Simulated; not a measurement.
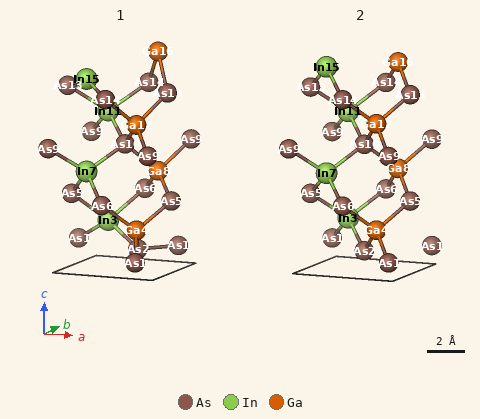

Two geometries of a slab of composition InGaAs₂ (cut from the P-4m2 phase), drawn at one scale. One is the start of a relaxation, the other its converged end. Style: ball-and-stick. Shown: the cell of the calculation, outlined in the plane, without the vacuum (origin shifted), slightly off an axis.

The calculation used DFT PBEsol, scalar-relativistic, plane waves, PAW. (plane-wave cutoff 420 eV; k-point mesh 6 × 6 × 1; occupations gaussian; smearing width 0.1 eV; no spin polarisation; dipole correction; atoms relaxed in a fixed cell; force threshold 0.02 eV/Å; at most 60 steps)

Which one is relaxed?

Structure 1 is the relaxed one. Case: (1 1 0) slab, atoms relaxed. The slab is the (1 1 0) face of InGaAs2. The largest moves relative to the layer's centre, 0.78 Å, are those of As1 and As2. As2 goes within the plane. Largest moves by element: As 0.78 Å, In 0.67 Å, Ga 0.58 Å. The cell stays as it was. Among the contacts that change: As1–As2 3.998 → 2.454 Å, As13–Ga16 2.478 → 2.640 Å, As1–Ga4 2.478 → 2.561 Å, As1–In3 2.613 → 2.689 Å. Bond angles that change, for instance: As13–In15–As14 111.8° → 146.1°, As13–Ga16–As14 107.5° → 82.0°, In11–As13–In15 104.9° → 89.1°. Over 10 geometry steps the energy falls by 1.577 eV per cell of the calculation. Largest force component: 0.55 eV/Å at the start, 0.013 eV/Å at the end.

Time and hardware: the PBEsol relaxation behind this (16 atoms in its input) took 26 min of wall time on 2 threads of Intel Xeon at 2.7 GHz, with a peak memory of 2.5 GiB. Command: `dft run input.yaml --threads 2 --pin off --max-ram 5120MiB --backend cpu --events-out ev --progress --plain --runs-dir out`. The host was shared with other jobs. The program was a development build.
